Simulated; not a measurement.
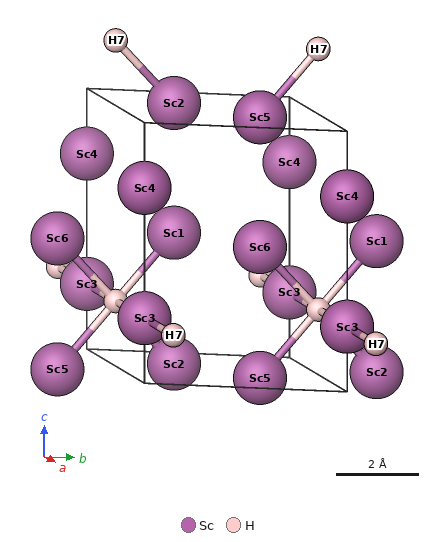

**Figure 1.** The structure of the first run (ball-and-stick view of the reduced cell, seen slightly off an axis; bonded neighbours outside the cell are drawn too; atoms are numbered from 1 in the order of the input).

# Sc₆H: a changed input and its effect

System: Sc₆H (7 atoms in the cell).
Method of the first run: DFT PBE, scalar-relativistic, plane waves, PAW, no spin polarisation.

The structure derives from a Materials Project entry. Text and figures count atoms from 1; the logs count them from 0 in places.

The input, the first run:
```yaml
crystal:
  lattice:
    - [4.4265653403, -2.5592309321, 0.0023926497]
    - [4.4201213843, 2.5480373008, 0.0023866289]
    - [-0.0035272243, -3.1482e-06, 6.4739452318]
  atoms:
    - { symbol: Sc, position: [0.3354231601, 0.3323797077, 0.5012381308] }
    - { symbol: Sc, position: [0.3354237232, 0.3323789114, 0.998752248] }
    - { symbol: Sc, position: [0.0, 0.0, 0.25] }
    - { symbol: Sc, position: [0.0, 0.0, 0.75] }
    - { symbol: Sc, position: [0.6645768399, 0.6676202923, -0.0012381308] }
    - { symbol: Sc, position: [0.6645762768, 0.6676210886, 0.501247752] }
    - { symbol: H, position: [0.0, 0.5, 0.25] }
basis:
  ecutwfc: 420
kpoints:
  mp_grid: { grid: [8, 8, 6] }
hamiltonian:
  xc: pbe
scf:
  occupations: { method: gaussian, width: 0.1 }
output:
  forces: true
  stress: true
  eigenvalues: true
relax:
  adjacent_minimum: "off"
  f_tol: 0.025
  max_steps: 70
  cell: { stress_tol: 0.12 }
```

Command:
```bash
dft run input.yaml --threads 2 --pin off --max-ram 5120MiB --backend cpu --events-out ev --progress --plain --runs-dir out
```

Hardware: 2 threads of Arm Neoverse V1, 24 GiB of memory available, shared host.

Output, shortened to warnings, some set-up lines, iterations and results (the first run):
```
Warning: the atoms were moved onto the symmetric positions of the space group found under crystal.symmetry.tolerance 1.0e-5 (fractional; no operation is sought that the atoms, as they stand in a round, miss by more than twice it, and no atom is moved by as much as it), and the run uses the moved positions. Before a round's move an operation carried an atom to 6.24e-5 Å from where it should land, …
Basis set: ecut = 420 eV, 2879 PW (Γ), exchange–correlation on 72×72×90 points (8 copies of the dense FFT grid, shifted against one another)
Symmetry: 4 space group operations
k-points: 136 of 384
Initial density: superposition of atomic densities (neutral atoms: chi_scale 0, normalization atom), corrected by the library's trained network
[...]
SCF iter   1: F=—  HF=-12831.272480 eV  |F-HF|=—  |Δ(HF+E_count)|=         —  Δρ=6.50e-3  dr2=2.15e-1  ethr=1.77e-3  ⟨swp⟩=6.0  Hψ=22755  notcnv=0
SCF iter   2: F=—  HF=-12831.252239 eV  |F-HF|=—  |Δ(HF+E_count)|=   2.02e-2  Δρ=3.05e-3  dr2=4.45e-2  ethr=3.20e-4  ⟨swp⟩=1.6  Hψ=6855  notcnv=0  defer=88
SCF iter   3: F=—  HF=-12831.246492 eV  |F-HF|=—  |Δ(HF+E_count)|=   5.75e-3  Δρ=1.00e-3  dr2=4.54e-3  ethr=6.64e-5  ⟨swp⟩=2.0  Hψ=6222  notcnv=0  defer=88
SCF iter   4: F=—  HF=-12831.245871 eV  |F-HF|=—  |Δ(HF+E_count)|=   6.21e-4  Δρ=2.48e-4  dr2=1.28e-4  ethr=6.77e-6  ⟨swp⟩=2.0  Hψ=6800  notcnv=0  defer=88
SCF iter   5: F=—  HF=-12831.245858 eV  |F-HF|=—  |Δ(HF+E_count)|=   1.26e-5  Δρ=7.47e-5  dr2=8.23e-6  ethr=1.90e-7  ⟨swp⟩=2.0  Hψ=6826  notcnv=0  defer=88
[... 26 lines ...]
SCF iter   5: F=-12831.246477 eV  HF=-12831.246477 eV  |F-HF|=3.64e-12  |Δ(HF+E_count)|=    0.00e0  Δρ=2.88e-8  dr2=1.31e-12  ethr=1.00e-12  ⟨swp⟩=1.0  Hψ=5576  notcnv=0
SCF iter   6: F=-12831.246477 eV  HF=-12831.246477 eV  |F-HF|=0.00e0  |Δ(HF+E_count)|=  3.64e-12  Δρ=6.39e-9  dr2=9.41e-14  ethr=1.00e-12  ⟨swp⟩=1.0  Hψ=5576  notcnv=0
SCF iter   7: F=-12831.246477 eV  HF=-12831.246477 eV  |F-HF|=5.46e-12  |Δ(HF+E_count)|=    0.00e0  Δρ=1.76e-9  dr2=7.10e-15  ethr=1.00e-12  ⟨swp⟩=1.1  Hψ=11811  notcnv=0
SCF 4 converged in 7 iterations: F = -12831.246477 eV  dr2 = 7.10e-15
relax step   4: F+E_penalty+E_count = -12831.24647667 eV  Δ(F+E_penalty+E_count) = -4.107e-5 eV  max|allowed force component| = 2.645e-3 eV/Å  Δτ_max = 0.0000 Å  P = +0.022 …
basis re-selected at this cell: Δ(F+E_penalty+E_count) = -4.107e-5 eV, ΔP = -0.000 GPa vs the last step (what re-selecting the basis moved, of the pressure what is left beyond the Pulay correction that the steps carried, after the strain that the cell walked since its last selection, with what the …
SCF converged after 7 iterations
Free energy (F): -12831.246477 eV
Harris-Foulkes:  -12831.246477 eV  (|F-HF|=5.46e-12)
Internal energy: -12831.192001 eV  (E = F + TS)
E sigma→0 (E₀):  -12831.219239 eV
Entropy (-TS):   -0.054476 eV (-7.782 meV/atom)
Fermi energy:    9.467854 eV
--- Per-component energies (eV) ---
  E_band       = -996.927573
  E_kinetic    = 1578.071233
  E_local      = -5020.801317  (includes V_loc(G=0)·N_el)
  E_nonlocal   = 500.970874
  E_hartree    = 1714.192951
  E_xc         = -634.651551
  E_vxc        = -786.114547  (∫ρ·V_xc dr)
  E_paw        = -5733.738073  (= ΣΔE_a)
  E_vpaw       = -697.438633  (= ΣTr[D̂ρ^β])
  E_aug_tail   = -0.001084  (compensation charges beyond the density's cutoff)
  E_ewald      = -5235.235033
  E_smearing   = -0.054476  (= −TS)
  E_closure    = -0.000000  (closes the sum)
  Σ components = -12831.246477   (vs F -12831.246477, Δ=0.00e0)
--- Forces (eV/Å), atoms counted from 1 ---
  atom   1  Sc     0.00092045    -0.00264520    -0.00183837
  atom   2  Sc     0.00091845    -0.00264520     0.00183937
  atom   3  Sc     0.00000000     0.00000000     0.00000000
  atom   4  Sc     0.00000000     0.00000000     0.00000000
  atom   5  Sc    -0.00092045     0.00264520     0.00183837
  atom   6  Sc    -0.00091845     0.00264520    -0.00183937
  atom   7  H      0.00000000     0.00000000     0.00000000
  max |Σ_I F_I| component: 2.17e-19 eV/Å
--- Stress (GPa, compression-positive) ---
       -0.014205      -0.035390      -0.000018
       -0.035390       0.062384      -0.000019
       -0.000018      -0.000019       0.019182
  P = ⅓ Tr σ = 0.0225 GPa (0.225 kbar)
--- Relaxed structure (3 steps of the walk, 2 accepted, 1 SCFs on fresh bases) ---
  F+E_penalty+E_count = -12831.24647667 eV   max|allowed force component| = 2.645e-3 eV/Å   (the final SCF, on the basis selected at the relaxed cell)
  cell:  # Å, volume = 146.4278 Å³
    - [4.42933165908325, -2.5661685136727943, 0.0024030746953451064]
    - [4.41998453079503, 2.5499300424985107, 0.002397975537164816]
[...]
```

For the second run the input was changed thus:
```diff
+  max_iter: 80
+magnetization:
+  spin_polarized: true
+  initial_magnetization: 15
```

Predict how the results change.

The energy is the same within 0.01 meV per atom. With spin allowed, the absolute moment of the cell comes to 0.00 μB. The SCF takes 43 iterations over all geometry steps against 28. On the same kind of shared host the second run took about 3.4 times as long. The two runs start from different initial densities, which also moves the count.

Output, shortened to warnings, some set-up lines, iterations and results (the second run):
```
Warning: the atoms were moved onto the symmetric positions of the space group found under crystal.symmetry.tolerance 1.0e-5 (fractional; no operation is sought that the atoms, as they stand in a round, miss by more than twice it, and no atom is moved by as much as it), and the run uses the moved positions. Before a round's move an operation carried an atom to 6.24e-5 Å from where it should land, …
Warning: where an SCF of this run starts from atoms to list the orders of its open shells, Sc (sites 0, 1, 2, 3, 4, 5, from 0) starts with 1.00 μB on its 3d shell, in the place of the 2.14 μB that the deck gives it: its open shells can hold no more by Hund's first rule. To start from spheres of the given moment, type scf.initial_density.shell_occupations: []
Warning: where an SCF of this run starts from atoms to list the orders of its open shells, H (site 6, from 0) starts with 1.00 μB on its 1s shell, in the place of the 2.14 μB that the deck gives it: its open shells can hold no more by Hund's first rule. To start from spheres of the given moment, type scf.initial_density.shell_occupations: []
WARN: the starting moments were not kept: the SCF closed with an absolute magnetisation of 7.1e-5 μB, where they sum to 15 μB in size (7 sites). That is at most 0.1 of that sum. Measured as dr2_m measures the in/out step, that magnetisation stands 1.4e-10 eV from none, at or under the dr2_threshold of 1.0e-7 eV: it is no larger than a step whose dr2_m would equal this threshold. The system may …
Basis set: ecut = 420 eV, 2879 PW (Γ), exchange–correlation on 72×72×90 points (8 copies of the dense FFT grid, shifted against one another)
Symmetry: 4 space group operations
k-points: 136 of 384
Initial density: superposition of atomic densities (chi_scale 0.1, normalization cell, long waves kept (reshape's long-wave potential 0.05 eV rms))
[...]
SCF iter   1: F=—  HF=-12816.539721 eV  |F-HF|=—  |Δ(HF+E_count)|=         —  Δρ=3.44e-2 (↑3.44e-2 ↓3.32e-2)  dr2=5.40e-1  dr2_m=1.43e0  M=15.000 μB ∫|m|=15.000 μB  β_m=0.30  …
SCF iter   2: F=—  HF=-12829.557790 eV  |F-HF|=—  |Δ(HF+E_count)|=         —  Δρ=3.56e-2 (↑3.56e-2 ↓2.52e-2)  dr2=1.25e0  dr2_m=1.07e0  M=5.512 μB ∫|m|=5.512 μB  β_m=0.30  …
SCF iter   3: F=—  HF=-12830.128826 eV  |F-HF|=—  |Δ(HF+E_count)|=   5.71e-1  Δρ=2.65e-2 (↑2.65e-2 ↓2.03e-2)  dr2=7.20e-1  dr2_m=6.27e-1  M=5.112 μB ∫|m|=5.112 μB  β_m=0.65  …
SCF iter   4: F=—  HF=-12831.053166 eV  |F-HF|=—  |Δ(HF+E_count)|=   9.24e-1  Δρ=4.60e-3 (↑3.89e-3 ↓4.60e-3)  dr2=3.22e-2  dr2_m=1.75e-2  M=3.409 μB ∫|m|=3.420 μB  β_m=0.80  …
SCF iter   5: F=—  HF=-12831.156551 eV  |F-HF|=—  |Δ(HF+E_count)|=         —  Δρ=4.88e-3 (↑4.81e-3 ↓4.88e-3)  dr2=1.81e-2  dr2_m=2.98e-2  M=2.380 μB ∫|m|=2.393 μB  β_m=0.80  …
[... 41 lines ...]
SCF iter   2: F=—  HF=-12831.246476 eV  |F-HF|=—  |Δ(HF+E_count)|=   1.86e-6  Δρ=3.10e-6 (↑3.10e-6 ↓3.10e-6)  dr2=1.40e-9  dr2_m=1.47e-14  M=0.000 μB ∫|m|=0.000 μB  β_m=0.65  …
SCF iter   3: F=—  HF=-12831.246477 eV  |F-HF|=—  |Δ(HF+E_count)|=   1.91e-7  Δρ=7.17e-8 (↑7.09e-8 ↓7.17e-8)  dr2=7.50e-12  dr2_m=4.26e-15  M=0.000 μB ∫|m|=0.000 μB  β_m=0.74 …
SCF iter   4: F=-12831.246477 eV  HF=-12831.246477 eV  |F-HF|=3.64e-12  |Δ(HF+E_count)|=  8.00e-11  Δρ=2.34e-8 (↑2.26e-8 ↓2.34e-8)  dr2=6.78e-12  dr2_m=1.36e-15  M=0.000 μB …
SCF 4 converged in 4 iterations: F = -12831.246477 eV  dr2 = 6.78e-12
relax step   4: F+E_penalty+E_count = -12831.24647657 eV  Δ(F+E_penalty+E_count) = -4.107e-5 eV  max|allowed force component| = 2.653e-3 eV/Å  Δτ_max = 0.0000 Å  P = +0.022 …
basis re-selected at this cell: Δ(F+E_penalty+E_count) = -4.107e-5 eV, ΔP = -0.000 GPa vs the last step (what re-selecting the basis moved, of the pressure what is left beyond the Pulay correction that the steps carried, after the strain that the cell walked since its last selection, with what the …
SCF converged after 4 iterations
Magnetization: 0.0000 μB (33.5000 up, 33.5000 down)
Absolute magnetization: 0.0000 μB (∫|ρ↑−ρ↓|, with the PAW one-centre terms)
Spin contamination: 0.0000 ħ² per cell (⟨S²⟩ above its minimum at these occupations)
Per-site moments (μB) at R_I (Å): [(4.250800580871995e-9, 0.9103691738992145), (4.250800556806455e-9, 0.9103691738992145), (5.2937165278562246e-8, 1.0524496474394172), (4.792873030930429e-8, 1.3341353524017558), (4.250800598499555e-9, 0.9103691738992145), (4.2508005703831675e-9, …
Free energy (F): -12831.246477 eV
Harris-Foulkes:  -12831.246477 eV  (|F-HF|=3.64e-12)
Internal energy: -12831.192001 eV  (E = F + TS)
E sigma→0 (E₀):  -12831.219239 eV
Entropy (-TS):   -0.054476 eV (-7.782 meV/atom)
Fermi energy:    9.467865 eV
--- Per-component energies (eV) ---
  E_band       = -996.926698
  E_kinetic    = 1578.071287
  E_local      = -5020.798270  (includes V_loc(G=0)·N_el)
  E_nonlocal   = 500.970872
  E_hartree    = 1714.191818
  E_xc         = -634.651580
  E_vxc        = -786.114587  (∫ρ·V_xc dr)
  E_paw        = -5733.738072  (= ΣΔE_a)
  E_vpaw       = -697.438642  (= ΣTr[D̂ρ^β])
  E_aug_tail   = -0.001084  (compensation charges beyond the density's cutoff)
  E_ewald      = -5235.236971
  E_smearing   = -0.054476  (= −TS)
  E_closure    = -0.000000  (closes the sum)
  Σ components = -12831.246477   (vs F -12831.246477, Δ=0.00e0)
--- Forces (eV/Å), atoms counted from 1 ---
  atom   1  Sc     0.00092473    -0.00265297    -0.00188124
  atom   2  Sc     0.00092269    -0.00265297     0.00188224
  atom   3  Sc     0.00000000     0.00000000     0.00000000
  atom   4  Sc     0.00000000     0.00000000     0.00000000
  atom   5  Sc    -0.00092473     0.00265297     0.00188124
  atom   6  Sc    -0.00092269     0.00265297    -0.00188224
  atom   7  H      0.00000000    -0.00000000     0.00000000
  max |Σ_I F_I| component: 1.08e-19 eV/Å
--- Stress (GPa, compression-positive) ---
[...]
```

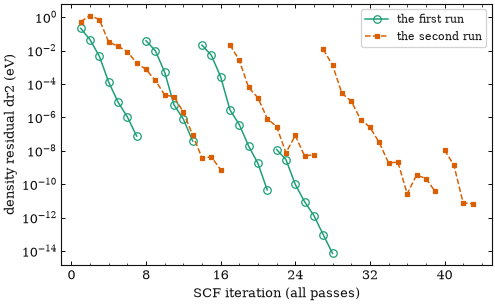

**Figure 2.** Convergence of the two runs: density residual dr2 against the SCF iteration. A break in a curve parts two SCF passes. The first run takes 28 iterations in all, and the second run takes 43.

The two runs side by side:

```tsv
quantity	the first run	the second run
outcome	converged	converged
free energy per atom (eV)	−1833.0352	−1833.0352
energy per atom, smearing taken to zero (eV)	−1833.0313	−1833.0313
gap on the mesh (eV)	0.00	0.00
pressure (GPa)	0.02	0.02
largest force (eV/Å)	0.003	0.003
SCF iterations	28	43
irreducible k-points	136	136
net moment of the cell (μB)	–	0.00
absolute moment of the cell (μB)	–	0.00
wall time (shared host)	1.9 min	6.5 min
```

For the first run: Warnings: the structure was made exactly symmetric. For the second run: This input holds a deliberate fault: a spin that needn't suit the system (`magnetization`). It hardly changed the energy here: the run converged to that of the sound run within 1 meV per atom. Warnings: starting moments were lost or changed; the structure was made exactly symmetric.
